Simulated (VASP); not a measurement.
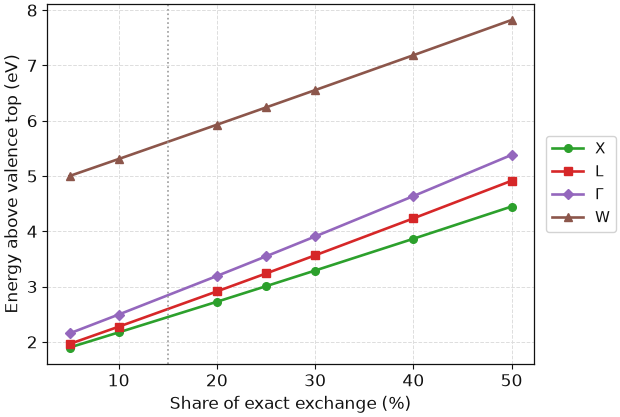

Lowest conduction level at each named k point, counted from the valence-band top at Γ. One run is left out (dotted line).

System: zincblende GaP, space group F-43m (No. 216), 2 atoms in the primitive cell; cubic a = 5.451 Å. The share of exact exchange is varied in an unscreened hybrid of PBE base. Level of theory: VASP PAW PBE potentials, release 64 (Ga_d, P), no spin polarisation, no spin-orbit coupling, 4×4×4 k mesh, 520 eV cutoff; code VASP 6.6.1.

| exact exchange | X (eV) | L (eV) | Γ (eV) | W (eV) |
| --- | --- | --- | --- | --- |
| 5 % | 1.90 | 1.96 | 2.15 | 5.00 |
| 10 % | 2.17 | 2.27 | 2.49 | 5.31 |
| 20 % | 2.73 | 2.91 | 3.19 | 5.93 |
| 25 % | 3.01 | 3.24 | 3.55 | 6.24 |
| 30 % | 3.29 | 3.57 | 3.91 | 6.55 |
| 40 % | 3.87 | 4.23 | 4.64 | 7.19 |
| 50 % | 4.45 | 4.91 | 5.38 | 7.82 |

### What does the missing run, at 15 %, give?

Fits through the other points give 2.45 eV at X (a parabola), 2.59 eV at L (a parabola), 2.84 eV at Γ (a parabola) and 5.62 eV at W (a straight line). The run itself gives 2.45, 2.59, 2.84 and 5.62 eV, within 0.01 eV of the estimates.

### How fast do the levels move with the share?

Straight lines have slopes of +0.57 at X, +0.66 at L, +0.72 at Γ and +0.63 at W (eV for each 10 % of exact exchange).

The k mesh is coarse, so the values aren't converged, least of all with exact exchange. The PAW data sets were made with another functional. So large a share of exact exchange usually overstates gaps.

Run times: 8 timed runs behind this (inputs of 2 atoms) took 82 s to 1.9 min of wall time each (median 92 s), on one MPI rank of Intel Xeon Platinum 8488C (Sapphire Rapids). Launch command: `mpirun -np 1 vasp_std > vasp.out`. The hosts were shared, so the times are rough.
